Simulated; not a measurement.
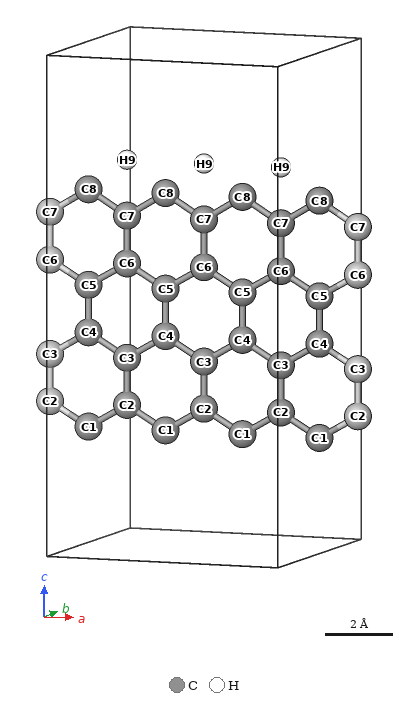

The structure as given in the input (ball-and-stick view of the 3 repeat of the cell, with the vacuum cut short, seen slightly off an axis; neighbours outside the cell are drawn fainter; atoms are numbered from 1 in the order of the input).

## Run report: C₈H, single-point calculation (part 1 of 3)

- system: C₈H (slab, 9 atoms in the cell)
- method: DFT, PBEsol, plane waves, PAW, no spin polarisation

The structure derives from a Materials Project entry. Some settings of this run were made unusual or wrong on purpose. Figures and captions count atoms from 1; the log counts them from 0 in places.

## Log
```
Engine: dft, x86_64-unknown-linux-gnu
Pseudopotentials: kind: paw
Pseudopotential: C, paw, valence charge 4, recommended cutoff 420 eV (normal), C.paw
Pseudopotential: H, paw, valence charge 1, recommended cutoff 420 eV (normal), H.paw
Functional definition: PBEsol
  exchange = pbesol_x
  correlation = pbesol_c
Crystal: 9 atoms, lattice volume = 546.914 Å³
Basis set: ecut = 420 eV, 10631 PW (Γ), exchange–correlation on 36×120×360 points (8 copies of the dense FFT grid, shifted against one another)
Bands: 26, of which v1, the nominal top of the filled ones, is band 17 counted from 1 (16 counted from 0)
Symmetry: 4 space group operations
Space group: Pmm2 (ITA 25), of the structure as read, at distance tolerance 8.2e-5 Å
k-points: 21 of 48
Non-local potential: C, projectors of the file, l = 0: 2, l = 1: 2, l = 2: 1
Non-local potential: H, projectors of the file, l = 0: 2, l = 1: 1
PAW form: soft (Blöchl's): semilocal exchange-correlation on the pseudo side does not see the compensation charge
PAW frozen core: C, regenerated for the run's functional, and the local potential with it (the file was generated under x = pbe(κ = 0.804, μ = 0.2195149727645171), c = pbe(β = 0.06672455060314922))
PAW one-centre angular grid: C, 110 points (default); XC on 64 Gauss nodes
PAW one-centre angular grid: H, 110 points (default); XC on 64 Gauss nodes
Initial density: superposition of atomic densities (neutral atoms: chi_scale 0, normalization atom), corrected by the library's trained network
Initial wavefunctions: pseudopotential atomic-orbital guess
Functional: x = pbesol(κ = 0.804, μ = 0.12345679012345678), c = pbesol(β = 0.046)
```

Timing: the run behind this (9 atoms in its input) took 56 s on one thread of Intel Xeon Platinum 8488C (Sapphire Rapids), with a peak memory of 0.67 GiB. The command was `dft run input.yaml --threads 1 --pin off --max-ram 2560MiB --backend cpu --events-out ev --progress --plain --runs-dir out`. The host was shared, so the time is rough. The program was a development build.
